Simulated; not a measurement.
## Field-gradient calculation of TaN

- system: TaN (P-1, 6 atoms in the cell)
- method: DFT, LDA, PAW with the program's default frozen-core files, scalar-relativistic, no spin polarisation

The structure derives from an entry of the Crystallography Open Database. It belongs to a series of runs on one base structure; here: equal xy, yz and zx shear strains of -1 %, PAW files. Figures and captions count atoms from 1; the log counts them from 0 in places.

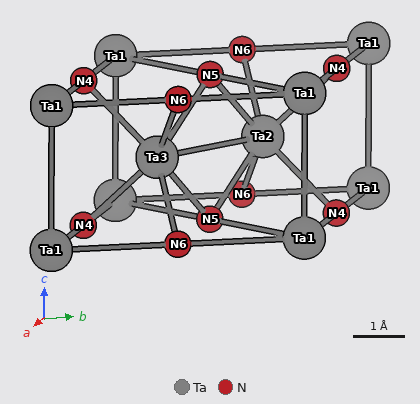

The input geometry (ball-and-stick view of the cell of the calculation, seen slightly off an axis; atoms are numbered from 1 in the order of the input). An atom can appear more than once, as a periodic image.

Results in brief

```json
{"quantity": "outcome", "value": "converged"}
{"quantity": "space group (tolerance 0.01 Å)", "value": "P-1 (2)"}
{"quantity": "electrons treated", "value": "54"}
{"quantity": "free energy", "value": "−30175.0227 eV"}
{"quantity": "Fermi energy", "value": "19.313 eV"}
{"quantity": "pressure", "value": "−4.63 GPa"}
{"quantity": "field gradient V_zz (10²¹ V/m²)", "value": "Ta −45.62, Ta −38.68, Ta −38.68, N 3.00, N 2.96, N 3.03"}
{"quantity": "largest force (length of the vector)", "value": "0.139 eV/Å"}
{"quantity": "hardware", "value": "2 threads of Intel Xeon (Granite Rapids), 64 GiB of memory available, shared host"}
{"quantity": "wall time", "value": "4.9 s (CPU time 8.9 s)"}
{"quantity": "peak memory", "value": "0.56 GiB"}
```

The program warns: the field gradients leave out spin–orbit coupling. Spin–orbit coupling is left out, which matters for Ta.

Input file
```yaml
crystal:
  lattice:
    - [5.1849992558, -0.0259249963, -0.0259249963]
    - [-2.6149513333, 4.5033035722, -0.0094892072]
    - [-0.01454, -0.01454, 2.908]
  atoms:
    - { symbol: Ta, position: [0.0, 0.0, 0.0] }
    - { symbol: Ta, position: [0.3333333333, 0.6666666667, 0.5] }
    - { symbol: Ta, position: [0.6666666667, 0.3333333333, 0.5] }
    - { symbol: "N", position: [0.5, 0.0, 0.0] }
    - { symbol: "N", position: [0.5, 0.5, 0.0] }
    - { symbol: "N", position: [0.0, 0.5, 0.0] }
kpoints:
  mp_grid: { grid: [5, 5, 8] }
scf:
  occupations: { method: fermi_dirac, width: 0.03 }
hamiltonian:
  xc: lda
  pseudopotentials: { kind: paw }
output:
  forces: true
  stress: true
  eigenvalues: true
  efg: { contact_densities: true }
  write_density: true
  write_potential: true
  elf: true
  volumetric_format: npy
```

Launch command:
```bash
dft run input.yaml --threads 2 --pin off --max-ram 8192MiB --backend cpu --events-out ev --progress --plain --runs-dir out
```

The program's output
```
Ta: output.efg is read without spin–orbit coupling, which moves field gradients at and beside such atoms by some per cent and up to a factor of two; PAW files take it under magnetization.noncollinear and magnetization.spin_orbit
Engine: dft, x86_64-unknown-linux-gnu
Pseudopotentials: kind: paw
Pseudopotential: Ta, paw, valence charge 13, recommended cutoff 420 eV (normal), Ta.paw
Pseudopotential: N, paw, valence charge 5, recommended cutoff 420 eV (normal), N.paw
Functional definition: SPW92
  exchange = slater_x
  correlation = pw_c
Crystal: 6 atoms, lattice volume = 67.700 Å³
Basis set: ecut = 420 eV, 1287 PW (Γ)
Bands: 33, of which v1, the nominal top of the filled ones, is band 27 counted from 1 (26 counted from 0)
Symmetry: 2 space group operations
Space group: P-1 (ITA 2), of the structure as read, at distance tolerance 4.1e-5 Å
k-points: 101 of 200
Non-local potential: Ta, projectors of the file, l = 0: 3, l = 1: 2, l = 2: 2, l = 3: 1
Non-local potential: N, projectors of the file, l = 0: 2, l = 1: 2, l = 2: 1
PAW form: soft (Blöchl's): semilocal exchange-correlation on the pseudo side does not see the compensation charge
PAW frozen core: Ta, regenerated for the run's functional, and the local potential with it (the file was generated under x = pbe(κ = 0.804, μ = 0.2195149727645171), c = pbe(β = 0.06672455060314922))
PAW frozen core: N, regenerated for the run's functional, and the local potential with it (the file was generated under x = pbe(κ = 0.804, μ = 0.2195149727645171), c = pbe(β = 0.06672455060314922))
PAW one-centre angular grid: Ta, 590 points (default); XC on 64 Gauss nodes
PAW one-centre angular grid: N, 110 points (default); XC on 64 Gauss nodes
Initial density: superposition of atomic densities (neutral atoms: chi_scale 0, normalization atom), corrected by the library's trained network
Initial wavefunctions: pseudopotential atomic-orbital guess
Functional: x = slater, c = lda
SCF iter   1: F=—  HF=-30175.047697 eV  |F-HF|=—  |Δ(HF+E_count)|=         —  Δρ=1.11e-2  dr2=1.43e-1  ethr=1.77e-3  ⟨swp⟩=6.0  Hψ=13901  notcnv=0
preconditioner: auto → Kerker (q_TF=auto, 2.627 Å⁻¹)  [metal: Δε(μ)=0.011 eV  Ē_g=9.189 eV  σ=0.030 eV  W_gap=0.10  n_scr=26 (ndim 8)  ℏωp=24.7 eV  f_vac=0.000  D(μ)=1.65/eV (n_scr^D=6)]
SCF iter   2: F=—  HF=-30175.026146 eV  |F-HF|=—  |Δ(HF+E_count)|=   2.16e-2  Δρ=4.52e-3  dr2=1.22e-2  ethr=2.65e-4  ⟨swp⟩=2.0  Hψ=4601  notcnv=0  defer=83
SCF iter   3: F=—  HF=-30175.023442 eV  |F-HF|=—  |Δ(HF+E_count)|=   2.70e-3  Δρ=1.97e-3  dr2=2.59e-3  ethr=2.25e-5  ⟨swp⟩=2.1  Hψ=3792  notcnv=0  defer=102
SCF iter   4: F=—  HF=-30175.022770 eV  |F-HF|=—  |Δ(HF+E_count)|=   6.72e-4  Δρ=5.12e-4  dr2=1.52e-4  ethr=4.80e-6  ⟨swp⟩=2.0  Hψ=4482  notcnv=0  defer=102
SCF iter   5: F=—  HF=-30175.022731 eV  |F-HF|=—  |Δ(HF+E_count)|=   3.86e-5  Δρ=1.56e-4  dr2=9.50e-6  ethr=2.81e-7  ⟨swp⟩=2.0  Hψ=4682  notcnv=0  defer=102
SCF iter   6: F=—  HF=-30175.022731 eV  |F-HF|=—  |Δ(HF+E_count)|=   5.14e-8  Δρ=2.03e-5  dr2=3.13e-7  ethr=1.76e-8  ⟨swp⟩=2.8  Hψ=5494  notcnv=0  defer=102
SCF iter   7: F=-30175.022731 eV  HF=-30175.022731 eV  |F-HF|=1.76e-9  |Δ(HF+E_count)|=   3.13e-8  Δρ=2.66e-6  dr2=3.70e-9  ethr=1.85e-10  ⟨swp⟩=13.2  Hψ=22821  notcnv=0
SCF 1 converged in 7 iterations: F = -30175.022731 eV  dr2 = 3.70e-9
  greatest PAW one-centre occupation: 1.000 electrons in one spin orbital (limit 2), on the Ta atom at site 2 (counted from 0), in its partial waves of l = 0
```

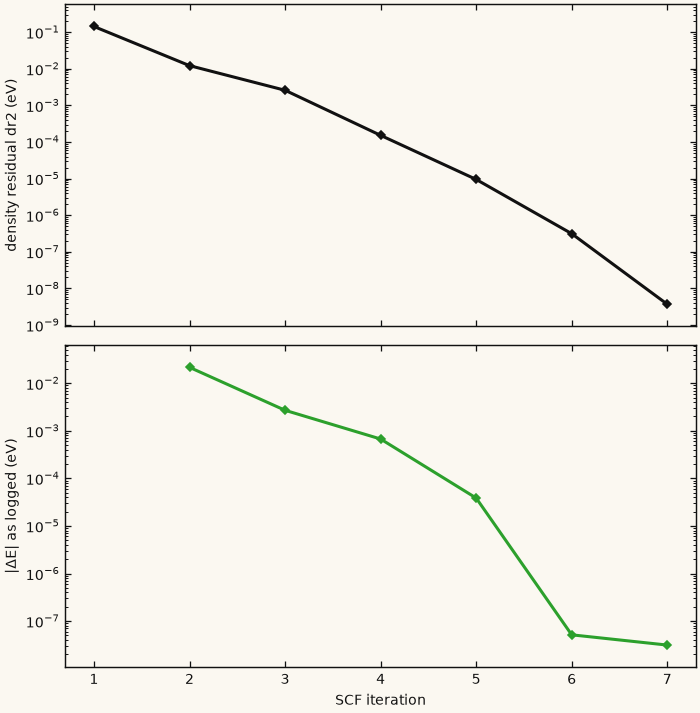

Convergence of the self-consistent field: density residual dr2 and size of the energy change against the SCF iteration. The residual falls at every step.

```
SCF converged after 7 iterations
Free energy (F): -30175.022731 eV
Harris-Foulkes:  -30175.022731 eV  (|F-HF|=1.76e-9)
Internal energy: -30175.018851 eV  (E = F + TS)
E sigma→0 (E₀):  -30175.020791 eV
Entropy (-TS):   -0.003880 eV (-0.647 meV/atom)
Fermi energy:    19.312839 eV
--- Per-component energies (eV) ---
  E_band       = -229.298456
  E_kinetic    = 1498.629443
  E_local      = -2082.817084  (includes V_loc(G=0)·N_el)
  E_nonlocal   = 201.785408
  E_hartree    = 706.706615
  E_xc         = -832.067601
  E_vxc        = -844.280219  (∫ρ·V_xc dr)
  E_paw        = -24802.044713  (= ΣΔE_a)
  E_vpaw       = -416.031081  (= ΣTr[D̂ρ^β])
  E_aug_tail   = 0.000845  (compensation charges beyond the density's cutoff)
  E_ewald      = -4866.228604
  E_core_change = 1.016840  (= ΣΔE_core)
  E_smearing   = -0.003880  (= −TS)
  E_closure    = 0.000000  (closes the sum)
  Σ components = -30175.022731   (vs F -30175.022731, Δ=0.00e0)
--- Forces (eV/Å), atoms counted from 1 ---
  atom   1  Ta     0.00000000     0.00000000     0.00000000
  atom   2  Ta     0.13861459    -0.00009918     0.00607572
  atom   3  Ta    -0.13861459     0.00009918    -0.00607572
  atom   4  N      0.00000000     0.00000000     0.00000000
  atom   5  N      0.00000000     0.00000000     0.00000000
  atom   6  N      0.00000000     0.00000000     0.00000000
  max |Σ_I F_I| component: 0.00e0 eV/Å
--- Stress (GPa, compression-positive) ---
       -3.806228       1.134816       2.036860
        1.134816      -3.709754       2.035138
        2.036860       2.035138      -6.360871
  P = ⅓ Tr σ = -4.6256 GPa (-46.256 kbar)
--- PAW observables at the nuclei: V_zz in 10²¹ V/m², potentials from the cell's mean, atoms counted from 1 ---
  atom   1  Ta V_zz =   -45.616938   η = 0.0427   by run symmetry: allowed
            electrostatic potential = -14499.388620 V   contact ρ = 8123623.951683 e/Å³
  atom   2  Ta V_zz =   -38.684242   η = 0.0370   by run symmetry: allowed
            electrostatic potential = -14499.811653 V   contact ρ = 8123676.611987 e/Å³
  atom   3  Ta V_zz =   -38.684242   η = 0.0370   by run symmetry: allowed
            electrostatic potential = -14499.811653 V   contact ρ = 8123676.611987 e/Å³
  atom   4  N  V_zz =    +3.000205   η = 0.7801   by run symmetry: allowed
            electrostatic potential = -528.730935 V   contact ρ = 1390.935308 e/Å³
  atom   5  N  V_zz =    +2.962551   η = 0.7651   by run symmetry: allowed
            electrostatic potential = -528.717031 V   contact ρ = 1390.903571 e/Å³
  atom   6  N  V_zz =    +3.033340   η = 0.7937   by run symmetry: allowed
            electrostatic potential = -528.745269 V   contact ρ = 1390.973181 e/Å³
--- Band table (eV; the first three rows and the last of 101) ---
  k-point 0: bands = ["-49.8594", "-49.8104", "-49.5051", "-16.7892", "-16.7804", "-16.3904", "-16.3866", "-16.1872", "-16.0497", "-16.0468", "-16.0416", "-15.2889", "1.0470", "4.3574", "4.3898", "9.0188", "12.0826", "12.1684", "13.0746", "13.1243", "13.7404", "16.1440", "16.2770", "16.3334", "16.8128", "17.2226", "17.9443", "18.0902", "20.0710", "20.0818", "20.5225", "21.4699", "21.5054"]
  k-point 1: bands = ["-49.8523", "-49.8035", "-49.4996", "-16.7661", "-16.7575", "-16.3663", "-16.3632", "-16.3337", "-16.1793", "-16.0467", "-16.0392", "-15.3887", "1.4013", "4.1902", "4.2177", "9.5903", "12.0885", "12.1681", "12.9697", "13.0176", "13.5781", "15.5037", "15.5521", "16.1342", "16.8866", "17.8851", "18.2932", "18.4249", "20.0081", "20.0135", "20.6947", "21.7414", "21.7594"]
  k-point 2: bands = ["-49.8352", "-49.7869", "-49.4863", "-16.7097", "-16.7014", "-16.6762", "-16.4878", "-16.3043", "-16.2983", "-16.0431", "-16.0371", "-15.6232", "2.3136", "3.7928", "3.8094", "11.0887", "11.8934", "11.9528", "12.4368", "12.8352", "12.8767", "14.7468", "14.7981", "17.0770", "17.2926", "18.5513", "18.5678", "19.0527", "19.1554", "19.6019", "21.1585", "22.3116", "22.3322"]
  k-point 100: bands = ["-49.8409", "-49.8146", "-49.5000", "-16.8069", "-16.6992", "-16.3988", "-16.3076", "-16.2777", "-16.2169", "-16.0905", "-16.0608", "-15.3886", "1.9924", "3.4153", "4.2363", "10.7120", "11.0037", "12.4173", "12.9282", "13.5260", "13.5726", "13.8389", "14.6240", "15.5517", "16.5307", "18.4475", "18.8979", "20.3049", "20.3273", "20.6996", "21.3757", "21.8342", "21.9115"]
```

File rho_z.tsv
```
# z_ang	rho[e/angstrom^3]
# format = dft-planar-average/11
# lattice	5.184999256	-0.025924996	-0.025924996
# lattice	-2.614951333	4.503303572	-0.009489207
# lattice	-0.014540000	-0.014540000	2.908000000
# sites	6
# site	73	0.000000000	0.000000000	0.000000000
# site	73	-0.022237804	2.986290716	1.439032196
# site	73	2.577745726	1.476547860	1.433553600
# site	7	2.592499628	-0.012962498	-0.012962498
# site	7	1.285023961	2.238689288	-0.017707102
# site	7	-1.307475667	2.251651786	-0.004744604
0.000000	1.091169e0
0.145404	1.058441e0
0.290807	9.536956e-1
0.436211	7.928296e-1
0.581615	6.445101e-1
0.727018	5.784555e-1
0.872422	6.117515e-1
1.017825	7.068202e-1
1.163229	7.997290e-1
1.308633	8.516267e-1
1.454036	8.658049e-1
1.599440	8.516267e-1
1.744844	7.997290e-1
1.890247	7.068202e-1
2.035651	6.117515e-1
2.181055	5.784555e-1
2.326458	6.445101e-1
2.471862	7.928296e-1
2.617265	9.536956e-1
2.762669	1.058441e0
```

File v_z.tsv
```
# z_ang	v_es[eV]	v_tot[eV]
# format = dft-planar-average/11
# xc	lda
# density_cutoff_ev	1680
# datasets	Ta=:simpson_from_first_knot:soft:shift=-2157381	N=:simpson_from_first_knot:soft:shift=-528844
# lattice	5.184999256	-0.025924996	-0.025924996
# lattice	-2.614951333	4.503303572	-0.009489207
# lattice	-0.014540000	-0.014540000	2.908000000
# sites	6
# site	73	0.000000000	0.000000000	0.000000000
# site	73	-0.022237804	2.986290716	1.439032196
# site	73	2.577745726	1.476547860	1.433553600
# site	7	2.592499628	-0.012962498	-0.012962498
# site	7	1.285023961	2.238689288	-0.017707102
# site	7	-1.307475667	2.251651786	-0.004744604
0.000000	2.655127e0	-1.203302e1
0.145404	3.466242e0	-1.109743e1
0.290807	5.613006e0	-8.586347e0
0.436211	8.192847e0	-5.469407e0
0.581615	1.017246e1	-2.940228e0
0.727018	1.083565e1	-1.912984e0
0.872422	1.013267e1	-2.542839e0
1.017825	8.747197e0	-4.088419e0
1.163229	7.182533e0	-5.894190e0
1.308633	5.947069e0	-7.315443e0
1.454036	5.488213e0	-7.840479e0
1.599440	5.947069e0	-7.315443e0
1.744844	7.182533e0	-5.894190e0
1.890247	8.747197e0	-4.088419e0
2.035651	1.013267e1	-2.542839e0
2.181055	1.083565e1	-1.912984e0
2.326458	1.017246e1	-2.940228e0
2.471862	8.192847e0	-5.469407e0
2.617265	5.613006e0	-8.586347e0
2.762669	3.466242e0	-1.109743e1
```

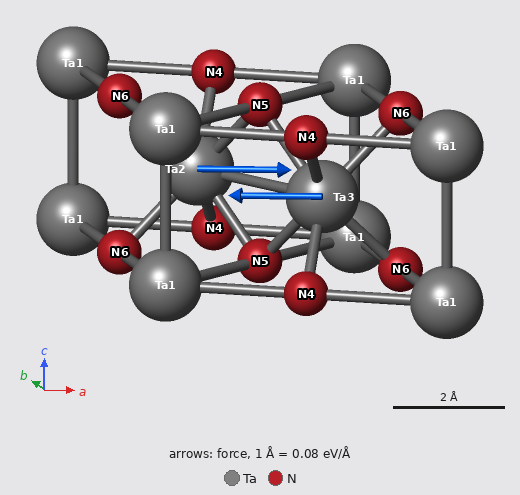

Forces on the atoms as blue arrows (ball-and-stick view of the cell of the calculation, seen slightly off an axis; atoms are numbered from 1 in the order of the input). The largest act on Ta2, Ta3 (0.14 eV/Å). The geometry is not a stationary point of this energy.

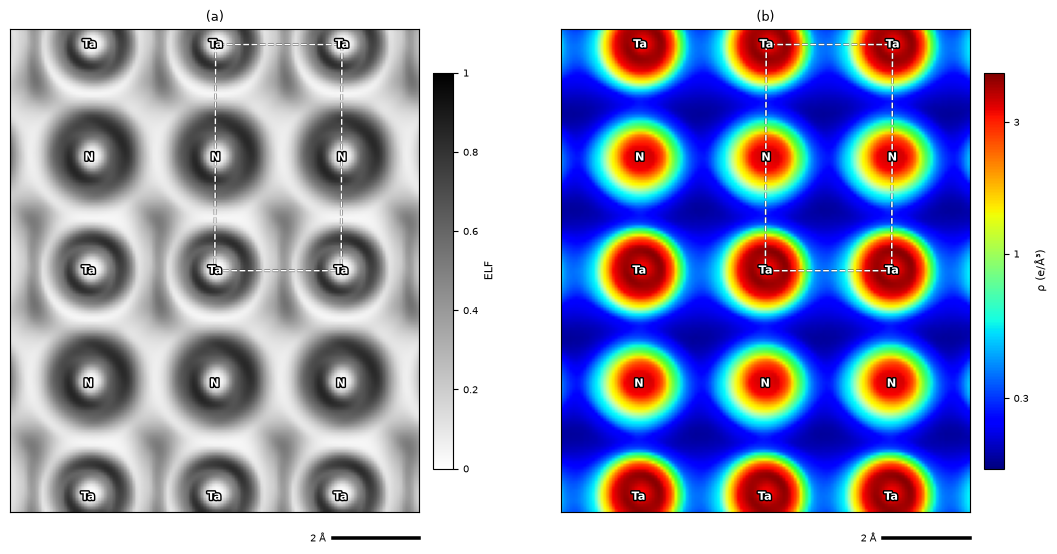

(a) ELF; (b) valence electron density on the (011) plane of the conventional cell. Atoms in the plane: Ta and N. Ta–Ta (2.91 Å): the density is about 0.33 e/Å³ at the midpoint; the ELF is about 0.40 at the midpoint (no localised pair between them). Away from the nuclei the density in this plane falls to 0.17 e/Å³ at its lowest. The strong features right at Ta lie inside the PAW spheres (semicore, d or f shells) and say nothing about bonding. In a PAW calculation such maps are meaningful between the atoms, not at the nuclei.

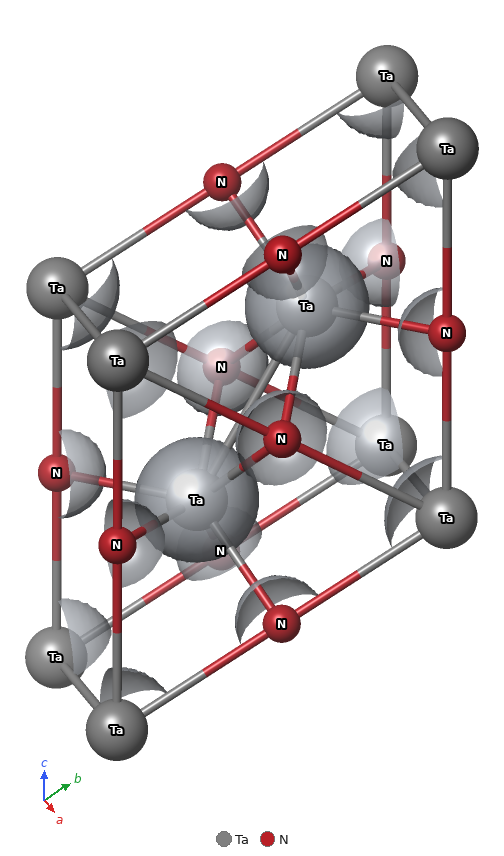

Isosurface of the valence pseudo-density at 1.5 e/Å³ (grey), seen slightly off an axis. Sticks mark near contacts. The outline is the cell set on symmetry axes. At this value the density breaks into separate islands; it holds about 55 % of the electrons treated as valence (semicore included). It is pinched off along the Ta–N (2.07 Å), Ta–Ta (2.91 Å) and Ta–Ta (2.98 Å) contacts. On the grid the lowest density along these lines, outside the cores, is 0.77 e/Å³ (Ta–N, 2.07 Å), 0.3 e/Å³ (Ta–Ta, 2.91 Å) and 0.26 e/Å³ (Ta–Ta, 2.98 Å).
